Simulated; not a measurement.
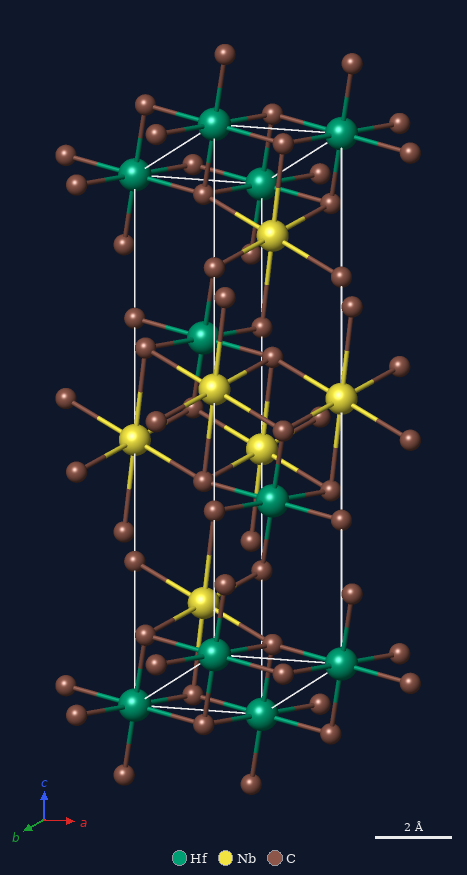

Ball-and-stick drawing of the structure, looking from a general direction. The parallelepiped is the conventional unit cell. Some neighbours outside the box are added.

HfNbC2, space group R-3m (No. 166), a = 3.38 Å, b = 3.38 Å, c = 16.13 Å, α = 90.00°, β = 90.00°, γ = 120.00°.

Level of theory and settings: unnamed code, DFT PBE, scalar-relativistic, plane waves, PAW, wavefunction cutoff 420 eV, k-points about 0.15 Å⁻¹ apart, Gaussian smearing of 0.1 eV, no spin polarisation.

Classify it as metallic or gapped, with the value.

Answer. No gap: in this calculation bands cross the Fermi level.

State the hydrostatic pressure.

Answer. The computed pressure is -12.2 GPa (stretched: it would shrink).

The starting point was a structure listed in the Materials Project. The cell was then strained or its atoms displaced on purpose. It went into a calculation with the program.

At this level of theory the cell isn't at rest (stretched, at -12 GPa and forces up to 5.6 eV/Å), so its distances can differ from those at equilibrium, the more so the softer the solid.

The PBE single point behind this (4 atoms in its input) took 22 s of wall time on one thread (processor not recorded). Launch command: `dft run input.yaml --threads 1 --pin off --max-ram 1331MiB --backend cpu --events-out ev --progress --plain --runs-dir out`. The program was a development build.
